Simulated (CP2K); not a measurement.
**Energy of ScAs along an even scaling of the cell**

System: ScAs (2 atoms in the cell).
Method: Kohn-Sham DFT of a periodic cell, PBE, GTH-PBE with UZH-TZVP basis, no spin polarisation (CP2K 2026.2).

The 6 runs differ only in the geometry, by an even scaling of the cell at fixed fractional positions. The structure derives from an entry of the Crystallography Open Database.

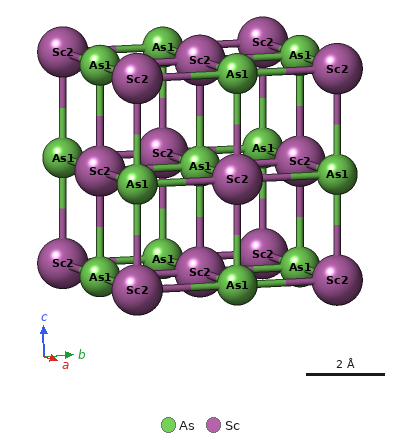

Figure 1. The structure of run 4 (ball-and-stick view of the cell 4 times as large as that of the calculation, set on its symmetry axes, seen slightly off an axis; atoms are numbered from 1 in the order of the input).

### Input of run 4
```
&GLOBAL
  PROJECT scas_eos
  RUN_TYPE ENERGY_FORCE
  PRINT_LEVEL LOW
&END GLOBAL
&FORCE_EVAL
  METHOD QS
  STRESS_TENSOR ANALYTICAL
  &DFT
    BASIS_SET_FILE_NAME BASIS_MOLOPT_UZH
    POTENTIAL_FILE_NAME POTENTIAL_UZH
    WFN_RESTART_FILE_NAME previous-RESTART.kp
    &MGRID
      CUTOFF 450
      REL_CUTOFF 60
      NGRIDS 5
    &END MGRID
    &QS
      METHOD GPW
      EPS_DEFAULT 1.0E-10
    &END QS
    &KPOINTS
      SCHEME MONKHORST-PACK 8 8 8
      GAMMA_CENTERED T
      SYMMETRY T
      SYMMETRY_BACKEND SPGLIB
    &END KPOINTS
    &SCF
      SCF_GUESS RESTART
      EPS_SCF 1.0E-6
      MAX_SCF 100
      ADDED_MOS 13
      CHOLESKY OFF
      EPS_EIGVAL 1.0E-7
      &DIAGONALIZATION ON
        ALGORITHM STANDARD
      &END DIAGONALIZATION
      &MIXING ON
        METHOD BROYDEN_MIXING
        ALPHA 0.4
        BETA 1.5
        NBUFFER 8
      &END MIXING
      &SMEAR ON
        METHOD FERMI_DIRAC
        ELECTRONIC_TEMPERATURE [K] 580.226
      &END SMEAR
    &END SCF
    &XC
      &XC_FUNCTIONAL
        &GGA_X_PBE
        &END GGA_X_PBE
        &GGA_C_PBE
        &END GGA_C_PBE
      &END XC_FUNCTIONAL
    &END XC
    &PRINT
      &KPOINTS ON
      &END KPOINTS
      &MULLIKEN ON
      &END MULLIKEN
      &MO ON
        ENERGIES T
        OCCUPATION_NUMBERS T
        &EACH
          QS_SCF 0
        &END EACH
        ADD_LAST NUMERIC
      &END MO
    &END PRINT
  &END DFT
  &SUBSYS
    &CELL
      ABC 3.8892191614 3.8892191614 3.8892191614
      ALPHA_BETA_GAMMA 60.0000000012 60.0000000001 59.9999999996
      PERIODIC XYZ
    &END CELL
    &COORD
      As  3.8892191614 2.2454417297 1.5877670739
      Sc  0.0000000000 0.0000000000 0.0000000000
    &END COORD
    &KIND As
      BASIS_SET TZVP-MOLOPT-PBE-GTH-q5
      POTENTIAL GTH-PBE-q5
    &END KIND
    &KIND Sc
      BASIS_SET TZVP-MOLOPT-PBE-GTH-q11
      POTENTIAL GTH-PBE-q11
    &END KIND
    &PRINT
      &ATOMIC_COORDINATES ON
      &END ATOMIC_COORDINATES
      &CELL ON
      &END CELL
    &END PRINT
  &END SUBSYS
  &PRINT
    &FORCES ON
    &END FORCES
    &STRESS_TENSOR ON
    &END STRESS_TENSOR
  &END PRINT
&END FORCE_EVAL
```

Command:
```bash
OMP_NUM_THREADS=1 cp2k.psmp -i scas_eos.inp -o scas_eos.out
```

Run 5 has the same physical settings and fractional positions; its lattice vectors (Å) are:
```
   3.914475    0.000000    0.000000
   1.957237    3.390034    0.000000
   1.957237    1.130011    3.196155
```

### Results, with one run withheld

| run | volume per atom (Å³) | free energy per atom, from the lowest run given (meV) | pressure (GPa) |
| --- | --- | --- | --- |
| 1 | 19.168 | 33.15 | 7.51 |
| 2 | 19.576 | 17.00 | 5.21 |
| 3 | 19.983 | 6.43 | 3.13 |
| 4 | 20.799 | 0.00 | −0.49 |
| 5 | 21.207 | ? | ? |
| 6 | 21.615 | 10.29 | −3.46 |

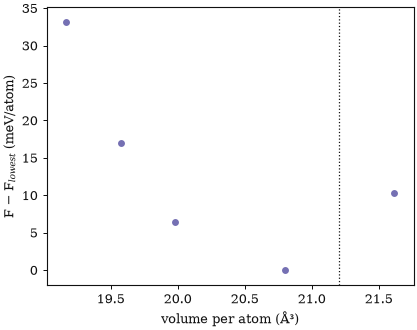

Figure 2. Free energy per atom of the runs given; the dotted line marks run 5.

Fit the runs given and predict run 5.

A cubic polynomial in V^(−2/3) (the Birch–Murnaghan form), fitted to the 5 runs given, misses them by at most 0.01 meV per atom. With x = V^(−2/3) − 0.13484 Å⁻², it reads F = 2.9513 + 2968 x + 7.02e+05 x² − 2.6582e+05 x³ (meV per atom). At run 5 it gives 3.25 meV per atom, and the run itself gives 3.25. The slope of the fit gives a pressure −dF/dV of −2.04 GPa there, and the run prints −2.05 GPa. The fit has its minimum at 20.680 Å³ per atom, where V d²F/dV² gives 85.4 GPa: the bulk modulus at this level, since symmetry fixes the shape and the positions.

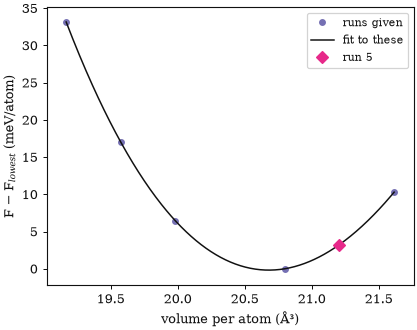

Figure 3. The fit and the withheld run.

### Some lines of the output (run 5)
```
[...]
 CELL| Volume [angstrom^3]:                                            42.413628
 CELL_REF| Volume [angstrom^3]:                                        42.413628
                        Smear method:                                FERMI_DIRAC
  Step     Update method      Time    Convergence         Total energy    Change
  Fermi energy:                                                 0.26318699516915
  Total energy:                                               -53.05369528936222
  Total energy (extrapolated to T->0):                        -53.05365059029593
 MO| E(Fermi):            0.263187 a.u.          7.161682 eV
 MO| Band gap:            0.146331 a.u.          3.981864 eV
```

Timing: 6 timed runs behind this (PBE single point; inputs of 2 atoms) needed 58 to 74 s of wall time each (median 63 s), on one thread of Arm Neoverse V1. The hosts were shared with other jobs, which can slow a run.
